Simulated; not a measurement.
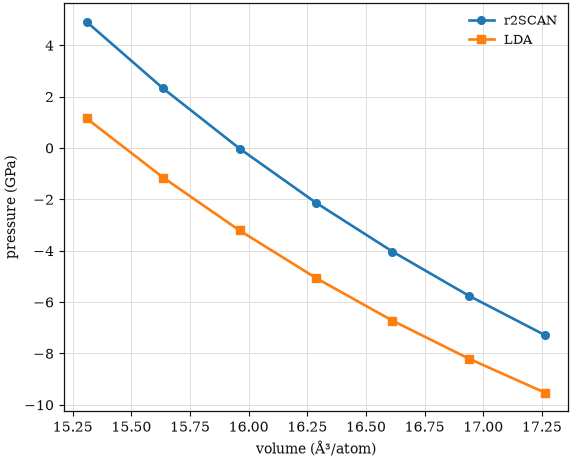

How it was computed, with an electronic-structure code: plane-wave DFT, no spin polarisation; energies at scaled volumes of the given cell, shape and fractions fixed, counted from the fit's minimum, third-order Birch-Murnaghan fit. All runs: no spin polarisation.

k mesh 9×6×6; occupations Fermi–Dirac; smearing width 0.05 eV; potentials built-in PAW.

Pressure against volume, with one curve for each functional, for TiAl₃ (space group Pmm2).

Settings that differ: r2SCAN: density cutoff 2000 eV, wave cutoff 500 eV; LDA: density cutoff 1680 eV, wave cutoff 420 eV.

The fitted equilibrium volumes, smallest first, are LDA 15.468, r2SCAN 15.958 Å³/atom. The fitted bulk moduli, smallest first, are r2SCAN 108.8, LDA 109.4 GPa. For r2SCAN, the pressure falls from 4.91 GPa at volume 15.31 Å³/atom to −7.29 GPa at 17.26 Å³/atom, and changes sign near 15.96 Å³/atom. For LDA, the pressure falls from 1.15 GPa at volume 15.31 Å³/atom to −9.53 GPa at 17.26 Å³/atom, and changes sign near 15.47 Å³/atom.

Note: the atomic fractions, and in a volume scan the shape, are frozen while scaling, which makes layered, chain and framework solids too stiff.

Wall time of the runs with 4 atoms in the input: LDA single point (7 runs), 4 to 4.2 s each; r2SCAN single point (7 runs), 10 to 16 s each; LDA equation of state, 29 s; r2SCAN equation of state, 84 s. They ran on 2 threads of Arm Neoverse V1. Each time covers all that its run computed. The hosts were shared, so the times are rough. The program was a development build.
